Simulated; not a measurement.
Geometry relaxation of Zn$_{8}$O$_{7}$

Zn$_{8}$O$_{7}$ (defect cell, 15 atoms in the cell), computed with DFT, PBE, plane waves, PAW, no spin polarisation.

The structure derives from a Materials Project entry. The run did not end well.

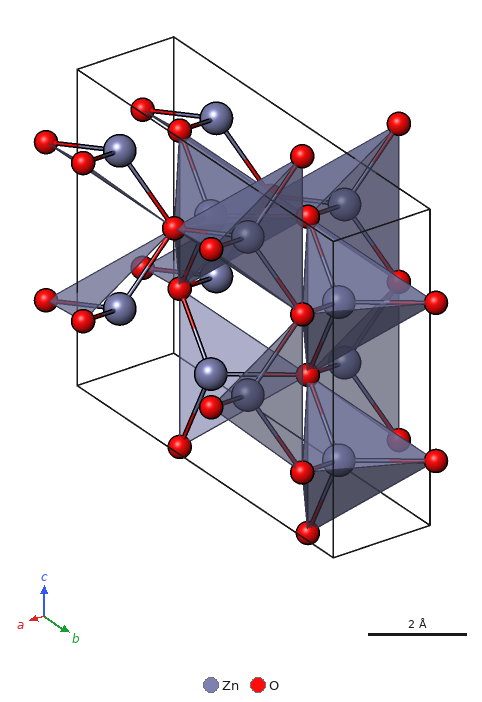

*The input geometry (polyhedral view of the cell of the calculation, seen slightly off an axis; polyhedra are completed across the faces of the cell).*

The input:
```yaml
crystal:
  lattice:
    - [0.0, 0.0, 5.2932331742]
    - [6.5587815588, -1.0e-10, 0.0]
    - [-3.2793907794, 5.6800714478, 0.0]
  atoms:
    - { symbol: Zn, position: [0.5006044116, 0.3333333333, 0.1666666667] }
    - { symbol: Zn, position: [0.5006044116, 0.3333333333, 0.6666666667] }
    - { symbol: Zn, position: [0.5006044116, 0.8333333333, 0.1666666667] }
    - { symbol: Zn, position: [0.5006044116, 0.8333333333, 0.6666666667] }
    - { symbol: Zn, position: [0.0006044116, 0.1666666667, 0.3333333333] }
    - { symbol: Zn, position: [0.0006044116, 0.1666666667, 0.8333333333] }
    - { symbol: Zn, position: [0.0006044116, 0.6666666667, 0.3333333333] }
    - { symbol: Zn, position: [0.0006044116, 0.6666666667, 0.8333333333] }
    - { symbol: O, position: [0.8797055884, 0.3333333333, 0.6666666667] }
    - { symbol: O, position: [0.8797055884, 0.8333333333, 0.1666666667] }
    - { symbol: O, position: [0.8797055884, 0.8333333333, 0.6666666667] }
    - { symbol: O, position: [0.3797055884, 0.1666666667, 0.3333333333] }
    - { symbol: O, position: [0.3797055884, 0.1666666667, 0.8333333333] }
    - { symbol: O, position: [0.3797055884, 0.6666666667, 0.3333333333] }
    - { symbol: O, position: [0.3797055884, 0.6666666667, 0.8333333333] }
  host:
    lattice:
      - [3.2793907794, 0.0, 0.0]
      - [-1.6396953897, 2.8400357239, 0.0]
      - [0.0, 0.0, 5.2932331742]
    atoms:
      - { symbol: Zn, position: [0.6666666667, 0.3333333333, 0.5006044116] }
      - { symbol: Zn, position: [0.3333333333, 0.6666666667, 0.0006044116] }
      - { symbol: O, position: [0.6666666667, 0.3333333333, 0.8797055884] }
      - { symbol: O, position: [0.3333333333, 0.6666666667, 0.3797055884] }
basis:
  ecutwfc: 420
  xc_grid: 2
kpoints:
  mp_grid: { grid: [4, 4, 4], shift: [0.0, 0.0, 0.0] }
hamiltonian:
  xc: pbe
scf:
  occupations: { method: gaussian, width: 0.01 }
  max_iter: 60
output:
  forces: true
  eigenvalues: true
relax:
  adjacent_minimum: "off"
  f_tol: 0.025
  max_steps: 2
```

Run on 4 threads of Oxide Virtual Turin-like (Zen 5), 32 GiB of memory available, shared host.

Launched with:
```bash
dft run input.yaml --threads 4 --pin off --max-ram 10240MiB --backend cpu --events-out ev --progress --plain --runs-dir out
```

What the program printed:
```
The last accepted step is kept in [file] (removed where the run ends without a failure and the disk answers)
Engine: dft, x86_64-unknown-linux-gnu
Pseudopotentials: kind: paw
Pseudopotential: Zn, paw, valence charge 12, recommended cutoff 420 eV (normal), Zn.paw
Pseudopotential: O, paw, valence charge 6, recommended cutoff 420 eV (normal), O.paw
Functional definition: PBE
  parameter kappa = 0.804
  parameter beta = 0.06672455060314922
  exchange = pbe_x(kappa = kappa, mu = beta*pi^2/3)
  correlation = pbe_c(beta = beta)
Crystal: 15 atoms, lattice volume = 197.196 Å³
Basis set: ecut = 420 eV, 3809 PW (Γ), exchange–correlation on 72×90×90 points (8 copies of the dense FFT grid, shifted against one another)
Bands: 84, of which v1, the nominal top of the filled ones, is band 69 counted from 1 (68 counted from 0)
Symmetry: 6 space group operations
Space group: P3m1 (ITA 156), of the structure as read, at distance tolerance 5.8e-5 Å
k-points: 13 of 64 (time reversal used)
Non-local potential: Zn, projectors of the file, l = 0: 2, l = 1: 2, l = 2: 3, l = 3: 1
Non-local potential: O, projectors of the file, l = 0: 2, l = 1: 2, l = 2: 1
PAW form: soft (Blöchl's): semilocal exchange-correlation on the pseudo side does not see the compensation charge
PAW one-centre angular grid: Zn, 590 points (default); XC on 64 Gauss nodes
PAW one-centre angular grid: O, 110 points (default); XC on 64 Gauss nodes
Initial density: superposition of atomic densities (neutral atoms: chi_scale 0, normalization atom), corrected by the library's trained network
Initial wavefunctions: pseudopotential atomic-orbital guess
Functional: x = pbe(κ = 0.804, μ = 0.2195149727645171), c = pbe(β = 0.06672455060314922)
SCF iter   1: F=—  HF=-30525.779427 eV  |F-HF|=—  |Δ(HF+E_count)|=         —  Δρ=2.63e-3  dr2=1.54e-2  ethr=1.77e-3  ⟨swp⟩=6.0  Hψ=3926  notcnv=0  defer=7
preconditioner: auto → Resta (q_TF=auto, 2.571 Å⁻¹)  ε∞=7.8  [insulator: Δε(μ)=0.907 eV  Ē_g=11.941 eV  σ=0.010 eV  W_gap=1.00  n_scr=58 (ndim 8)  ℏωp=31.1 eV  f_vac=0.027  D(μ)=0.00/eV (n_scr^D=0)  ε∞_Penn≈7.8]
SCF iter   2: F=—  HF=-30525.783054 eV  |F-HF|=—  |Δ(HF+E_count)|=   3.63e-3  Δρ=1.37e-3  dr2=4.32e-3  ethr=1.11e-5  ⟨swp⟩=2.4  Hψ=2352  notcnv=0  defer=120
SCF iter   3: F=—  HF=-30525.782552 eV  |F-HF|=—  |Δ(HF+E_count)|=   5.02e-4  Δρ=5.97e-4  dr2=1.59e-3  ethr=3.13e-6  ⟨swp⟩=2.7  Hψ=1901  notcnv=0  defer=120
SCF iter   4: F=—  HF=-30525.782220 eV  |F-HF|=—  |Δ(HF+E_count)|=   3.32e-4  Δρ=2.81e-4  dr2=1.29e-4  ethr=1.15e-6  ⟨swp⟩=2.0  Hψ=1799  notcnv=0  defer=120
SCF iter   5: F=—  HF=-30525.782208 eV  |F-HF|=—  |Δ(HF+E_count)|=   1.23e-5  Δρ=1.34e-4  dr2=2.97e-5  ethr=9.32e-8  ⟨swp⟩=2.0  Hψ=1778  notcnv=0  defer=120
SCF iter   6: F=-30525.782205 eV  HF=-30525.782206 eV  |F-HF|=1.98e-7  |Δ(HF+E_count)|=   2.53e-6  Δρ=4.29e-5  dr2=3.82e-6  ethr=1.13e-8  ⟨swp⟩=10.1  Hψ=5816  notcnv=0
SCF 1 converged in 6 iterations: F = -30525.782205 eV  dr2 = 3.82e-6
  greatest PAW one-centre occupation: 0.987 electrons in one spin orbital (limit 2), on the Zn atom at site 5 (counted from 0), in its partial waves of l = 2
relax step   1: F+E_penalty+E_count = -30525.78220540 eV  Δ(F+E_penalty+E_count) = +0.000e0 eV  max|allowed force component| = 6.986e-1 eV/Å  Δτ_max = 0.0000 Å  (6 SCF iters, dr2 threshold 1.56e-5 eV, accepted)
Initial density: handed on by an earlier stage of this run
Initial wavefunctions: those handed on with the density
iter 1 solved again at ethr=7.11e-5 eV; its pass at ethr=3.10e-3 eV (dr2=9.81e-2 eV) is discarded
SCF iter   1: F=—  HF=-30525.989370 eV  |F-HF|=—  |Δ(HF+E_count)|=         —  Δρ=9.58e-3  dr2=1.04e-1  ethr=7.11e-5  ⟨swp⟩=1.3  Hψ=3410  notcnv=0  defer=122
preconditioner: auto → Resta (q_TF=auto, 2.571 Å⁻¹)  ε∞=7.8  [insulator: Δε(μ)=1.232 eV  Ē_g=11.886 eV  σ=0.010 eV  W_gap=1.00  n_scr=58 (ndim 8)  ℏωp=31.1 eV  f_vac=0.028  D(μ)=0.00/eV (n_scr^D=0)  ε∞_Penn≈7.8]
SCF iter   2: F=—  HF=-30525.954654 eV  |F-HF|=—  |Δ(HF+E_count)|=   3.47e-2  Δρ=4.63e-3  dr2=2.34e-2  ethr=7.11e-5  ⟨swp⟩=2.3  Hψ=1636  notcnv=0  defer=122
SCF iter   3: F=—  HF=-30525.946297 eV  |F-HF|=—  |Δ(HF+E_count)|=   8.36e-3  Δρ=1.09e-3  dr2=1.78e-3  ethr=1.69e-5  ⟨swp⟩=2.8  Hψ=1884  notcnv=0  defer=122
SCF iter   4: F=—  HF=-30525.945951 eV  |F-HF|=—  |Δ(HF+E_count)|=   3.46e-4  Δρ=2.97e-4  dr2=1.21e-4  ethr=1.29e-6  ⟨swp⟩=2.0  Hψ=1909  notcnv=0  defer=122
SCF iter   5: F=—  HF=-30525.946092 eV  |F-HF|=—  |Δ(HF+E_count)|=   1.41e-4  Δρ=2.35e-4  dr2=8.92e-5  ethr=8.77e-8  ⟨swp⟩=2.0  Hψ=1826  notcnv=0  defer=122
SCF iter   6: F=—  HF=-30525.946063 eV  |F-HF|=—  |Δ(HF+E_count)|=   2.92e-5  Δρ=5.61e-5  dr2=9.77e-6  ethr=6.46e-8  ⟨swp⟩=2.1  Hψ=1788  notcnv=0  defer=122
SCF iter   7: F=—  HF=-30525.946067 eV  |F-HF|=—  |Δ(HF+E_count)|=   4.36e-6  Δρ=5.29e-5  dr2=4.73e-6  ethr=7.08e-9  ⟨swp⟩=2.0  Hψ=1844  notcnv=0  defer=122
SCF iter   8: F=—  HF=-30525.946067 eV  |F-HF|=—  |Δ(HF+E_count)|=   5.90e-7  Δρ=9.64e-6  dr2=2.42e-7  ethr=3.43e-9  ⟨swp⟩=2.0  Hψ=1824  notcnv=0  defer=122
SCF iter   9: F=-30525.946067 eV  HF=-30525.946067 eV  |F-HF|=4.10e-9  |Δ(HF+E_count)|=   9.50e-8  Δρ=4.05e-6  dr2=4.13e-8  ethr=7.25e-11  ⟨swp⟩=10.2  Hψ=5145  notcnv=0
SCF 2 converged in 9 iterations: F = -30525.946067 eV  dr2 = 4.13e-8
  greatest PAW one-centre occupation: 0.987 electrons in one spin orbital (limit 2), on the Zn atom at site 4 (counted from 0), in its partial waves of l = 2
relax step   2: F+E_penalty+E_count = -30525.94606687 eV  Δ(F+E_penalty+E_count) = -1.639e-1 eV  max|allowed force component| = 4.237e-1 eV/Å  Δτ_max = 0.0748 Å  (9 SCF iters, accepted)
```

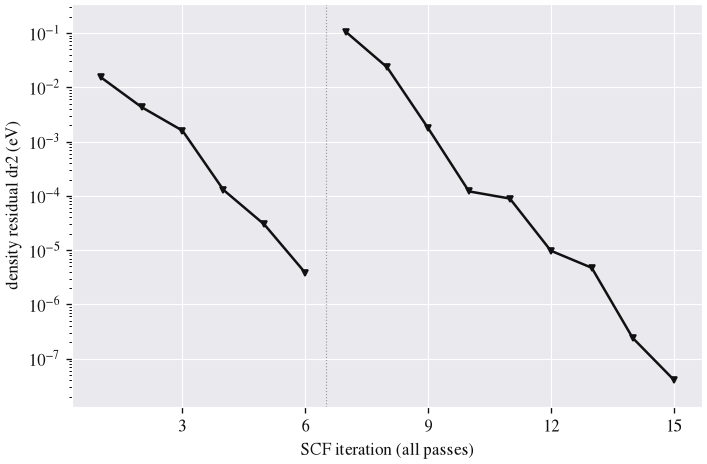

*Convergence of the self-consistent field: density residual dr2 against the SCF iteration. The dotted lines part the SCF passes of the relaxation: geometry steps, rejected trials and re-solves on a re-selected basis.*

The passes take 6 and 9 iterations.

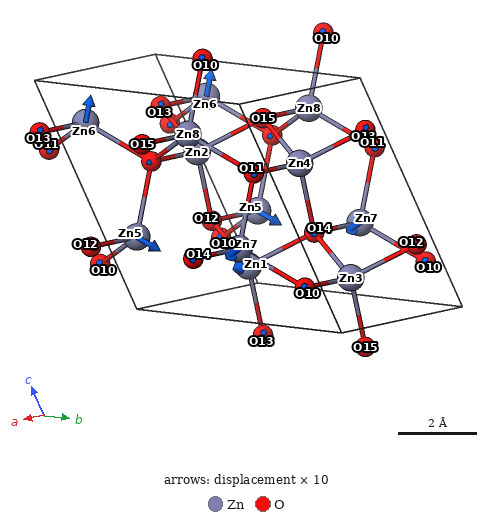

*The starting structure with the displacements as blue arrows, magnified 10 times (ball-and-stick view of the cell of the calculation, with bonded neighbours outside it, seen at an oblique angle).*

The relaxation stopped without meeting its thresholds, so the last structure isn't shown to be converged. The largest moves, 0.075 Å, are those of Zn5, Zn6 and Zn7. Largest moves by element: Zn 0.075 Å, O 0.019 Å. The lattice vectors keep their values. Among the contacts that change: Zn5–O10 1.999 → 2.017 Å, Zn1–O12 1.999 → 2.011 Å, Zn2–O9 2.007 → 2.015 Å. Among the angles that change: Zn5–O10–Zn7 110.3° → 115.0°, O10–Zn7–O11 110.3° → 107.6°. After 1 geometry step the energy has fallen by 10.9 meV per atom. The largest force component goes from 0.7 to 0.42 eV/Å. (Atoms are counted from 1 in the order of the input.)

```
Step failed. What follows is not a result of the run: it is the report of the last solve that finished, which converged after 9 SCF iterations.
Free energy (F): -30525.946067 eV
Harris-Foulkes:  -30525.946067 eV  (|F-HF|=4.10e-9)
Internal energy: -30525.946067 eV  (E = F + TS)
E sigma→0 (E₀):  -30525.946067 eV
Fermi energy:    7.785373 eV
--- Per-component energies (eV) ---
  E_band       = 148.682937
  E_kinetic    = 2260.500035
  E_local      = -16147.797505  (includes V_loc(G=0)·N_el)
  E_nonlocal   = 5284.731675
  E_hartree    = 6642.856376
  E_xc         = -1601.737199
  E_vxc        = -1059.224595  (∫ρ·V_xc dr)
  E_paw        = -15758.965796  (= ΣΔE_a)
  E_vpaw       = -3475.257277  (= ΣTr[D̂ρ^β])
  E_aug_tail   = 0.014108  (compensation charges beyond the density's cutoff)
  E_ewald      = -11205.547761
  E_smearing   = -0.000000  (= −TS)
  E_closure    = 0.000000  (closes the sum)
  Σ components = -30525.946067   (vs F -30525.946067, Δ=0.00e0)
--- Forces (eV/Å), atoms counted from 1 ---
  atom   1  Zn     0.00000000     0.00000000     0.42371893
  atom   2  Zn     0.02926448     0.01689586    -0.03317950
  atom   3  Zn    -0.00000000    -0.03379171    -0.03317950
  atom   4  Zn    -0.02926448     0.01689586    -0.03317950
  atom   5  Zn     0.30820075    -0.17793979    -0.09862801
  atom   6  Zn     0.00000000     0.35587957    -0.09862801
  atom   7  Zn    -0.30820075    -0.17793979    -0.09862801
  atom   8  Zn    -0.00000000     0.00000000     0.02541917
  atom   9  O     -0.01263396    -0.00729422    -0.00865201
  atom  10  O      0.00000000     0.01458844    -0.00865201
  atom  11  O      0.01263396    -0.00729422    -0.00865201
  atom  12  O      0.00760115    -0.00438852    -0.01715494
  atom  13  O      0.00000000     0.00877705    -0.01715494
  atom  14  O     -0.00760115    -0.00438852    -0.01715494
  atom  15  O     -0.00000000    -0.00000000     0.02371731
  max |Σ_I F_I| component: 1.20e-5 eV/Å
--- Band table (eV; the first three rows and the last of 13) ---
  k-point 0: bands = ["-11.3190", "-10.7715", "-10.7715", "-10.7497", "-10.6137", "-10.5679", "-10.5679", "0.5901", "0.5920", "0.5920", "0.7434", "0.7434", "0.7525", "0.8280", "0.8599", "0.8599", "0.8999", "0.8999", "0.9001", "1.0104", "1.0815", "1.0815", "1.2418", "1.2418", "1.3004", "1.3761", "1.3969", "1.3969", "1.5403", "1.5944", "1.5944", "1.6938", "1.6938", "1.7349", "1.7476", "1.7872", "1.7872", "1.8425", "1.8544", "1.8544", "1.9206", "1.9206", "2.0549", "2.0549", "2.0685", "2.0792", "2.0792", "2.1677", "2.3948", "2.5827", "2.5827", "2.9058", "3.1785", "3.1785", "3.5981", "3.5981", "4.2113", "4.2559", "4.6650", "4.6650", "5.0661", "5.0661", "5.0823", "5.4984", "5.5377", "5.5377", "5.9204", "6.1208", "6.1208", "9.1876", "10.8265", "10.8265", "11.0619", "11.7344", "12.4665", "12.4665", "13.0108", "13.7389", "13.7389", "13.9728", "13.9728", "14.2063", "14.6057", "15.7033"]
  k-point 1: bands = ["-11.2502", "-10.8603", "-10.7763", "-10.7348", "-10.6264", "-10.5653", "-10.5584", "0.5220", "0.6257", "0.6320", "0.7107", "0.7982", "0.8004", "0.8412", "0.8713", "0.8841", "0.9002", "0.9329", "0.9639", "0.9976", "1.0952", "1.1341", "1.2531", "1.2629", "1.3016", "1.3150", "1.3857", "1.3860", "1.4557", "1.5688", "1.5846", "1.6375", "1.6546", "1.6649", "1.6886", "1.7338", "1.7425", "1.7910", "1.8556", "1.8757", "1.9062", "1.9531", "2.0335", "2.0631", "2.1119", "2.1492", "2.1830", "2.2517", "2.4500", "2.6320", "2.6702", "2.9029", "3.2425", "3.2739", "3.5860", "3.7036", "4.0979", "4.1032", "4.4283", "4.7441", "5.0108", "5.0436", "5.1820", "5.3060", "5.3234", "5.5113", "5.8751", "6.0343", "6.3246", "9.1585", "10.4588", "10.5321", "11.1305", "11.9098", "12.8022", "13.1351", "13.6113", "13.8417", "13.9036", "14.0728", "14.2330", "14.3253", "14.7355", "15.7877"]
  k-point 2: bands = ["-11.1121", "-11.0184", "-10.7810", "-10.7178", "-10.6202", "-10.5700", "-10.5628", "0.4654", "0.6511", "0.7052", "0.7173", "0.7895", "0.8112", "0.8502", "0.9011", "0.9145", "0.9419", "0.9480", "1.0061", "1.0795", "1.0947", "1.1112", "1.2019", "1.2476", "1.2881", "1.3431", "1.4164", "1.4498", "1.4516", "1.4892", "1.5175", "1.5786", "1.6154", "1.6184", "1.6515", "1.6783", "1.7089", "1.7677", "1.8235", "1.8533", "1.8842", "1.9802", "2.0200", "2.0579", "2.1402", "2.2242", "2.2462", "2.3150", "2.4118", "2.6907", "2.8217", "2.9319", "3.3871", "3.6061", "3.6410", "3.7099", "3.8656", "4.0705", "4.2570", "4.4085", "4.9277", "4.9340", "5.0181", "5.1073", "5.4598", "5.4705", "5.8200", "5.9475", "7.0042", "8.3887", "10.3476", "10.9579", "11.1554", "11.8528", "12.9713", "13.4711", "13.7694", "14.0607", "14.1558", "14.4237", "14.6964", "14.7466", "15.4850", "15.6085"]
  k-point 12: bands = ["-10.9159", "-10.8716", "-10.7770", "-10.7656", "-10.7519", "-10.6602", "-10.6094", "0.3708", "0.4814", "0.4945", "0.5366", "0.5945", "0.6621", "0.7262", "0.7775", "0.8199", "0.8592", "0.9025", "0.9331", "0.9587", "1.0098", "1.0361", "1.0626", "1.0914", "1.1192", "1.1720", "1.2271", "1.3598", "1.4545", "1.4734", "1.4999", "1.5605", "1.6347", "1.6711", "1.7092", "1.7209", "1.7404", "1.7718", "1.8469", "1.8849", "1.9179", "1.9581", "1.9898", "2.0013", "2.0116", "2.0594", "2.2134", "2.6240", "2.7043", "2.9315", "3.3560", "3.4440", "3.5353", "3.7898", "3.9355", "4.0443", "4.2256", "4.8721", "4.8844", "4.9695", "4.9985", "5.0662", "5.0986", "5.1382", "5.1715", "5.2067", "5.2822", "5.4919", "7.1752", "9.5188", "9.8480", "10.3891", "11.2412", "11.6771", "12.3781", "13.0731", "13.3849", "13.6052", "14.2611", "14.9546", "15.1142", "15.2459", "15.2810", "15.3327"]
End of that report.
this run last wrote the structure of step 2 to [file]
Error: geometry relaxation did not converge after 2 steps: max|allowed force component| = 4.24e-1 eV/Å (threshold 2.5e-2). Raise `relax.max_steps` over both its present limit and 2, loosen `relax.f_tol`, or start from a geometry closer to equilibrium. Where this run's directory can be resumed (`checkpoint.write`), a resume goes on for up to `relax.max_steps` more
```

Trajectory as extended XYZ (Å, eV, eV/Å), 2 frames, from step=1 to step=2:
```
15
Lattice="0.0000 0.0000 5.2932 6.5588 -0.0000 0.0000 -3.2794 5.6801 0.0000" Properties=species:S:1:pos:R:3:forces:R:3 step=1 energy=-30525.78220
Zn    1.6397    0.9467    2.6498    0.0000   0.0000   0.5825
Zn    0.0000    3.7867    2.6498    0.0735   0.0424   0.0196
Zn    4.9191    0.9467    2.6498    0.0000  -0.0849   0.0196
Zn    3.2794    3.7867    2.6498   -0.0735   0.0424   0.0196
Zn    0.0000    1.8934    0.0032    0.6050  -0.3493  -0.2179
Zn   -1.6397    4.7334    0.0032    0.0000   0.6986  -0.2179
Zn    3.2794    1.8934    0.0032   -0.6050  -0.3493  -0.2179
Zn    1.6397    4.7334    0.0032    0.0000   0.0000   0.0583
O     0.0000    3.7867    4.6565   -0.0953  -0.0550   0.0445
O     4.9191    0.9467    4.6565    0.0000   0.1100   0.0445
O     3.2794    3.7867    4.6565    0.0953  -0.0550   0.0445
O     0.0000    1.8934    2.0099   -0.0184   0.0106  -0.0684
O    -1.6397    4.7334    2.0099    0.0000  -0.0212  -0.0684
O     3.2794    1.8934    2.0099    0.0184   0.0106  -0.0684
O     1.6397    4.7334    2.0099    0.0000   0.0000   0.0260
15
Lattice="0.0000 0.0000 5.2932 6.5588 -0.0000 0.0000 -3.2794 5.6801 0.0000" Properties=species:S:1:pos:R:3:forces:R:3 step=2 energy=-30525.94607
Zn    1.6397    0.9467    2.7202    0.0000   0.0000   0.4237
Zn   -0.0029    3.7850    2.6504    0.0293   0.0169  -0.0332
Zn    4.9191    0.9501    2.6504    0.0000  -0.0338  -0.0332
Zn    3.2823    3.7850    2.6504   -0.0293   0.0169  -0.0332
Zn    0.0614    1.8579   -0.0207    0.3082  -0.1779  -0.0986
Zn   -1.6397    4.8042   -0.0207    0.0000   0.3559  -0.0986
Zn    3.2180    1.8579   -0.0207   -0.3082  -0.1779  -0.0986
Zn    1.6397    4.7334    0.0019    0.0000   0.0000   0.0254
O    -0.0120    3.7798    4.6655   -0.0126  -0.0073  -0.0087
O     4.9191    0.9605    4.6655    0.0000   0.0146  -0.0087
O     3.2914    3.7798    4.6655    0.0126  -0.0073  -0.0087
O     0.0138    1.8854    2.0002    0.0076  -0.0044  -0.0172
O    -1.6397    4.7494    2.0002    0.0000   0.0088  -0.0172
O     3.2655    1.8854    2.0002   -0.0076  -0.0044  -0.0172
O     1.6397    4.7334    2.0126    0.0000   0.0000   0.0237
```

Outcome:

| quantity | value |
| --- | --- |
| outcome | not converged |
| wall time | 11 s (CPU time 40 s) |
| peak memory | 0.72 GiB |

Diagnosis:

The input was spoiled on purpose: too few relaxation steps (`relax.max_steps`). The optimiser stops before the forces are small. The run did not converge: “geometry relaxation did not converge after 2 steps: max|allowed force component| = 4.24e-1 eV/Å (threshold 2.5e-2). Raise `relax.max_steps` over both its present limit and 2, loosen `relax.f_tol`, or start from a geometry closer to equilibrium …” Its last values aren't those of a finished run.
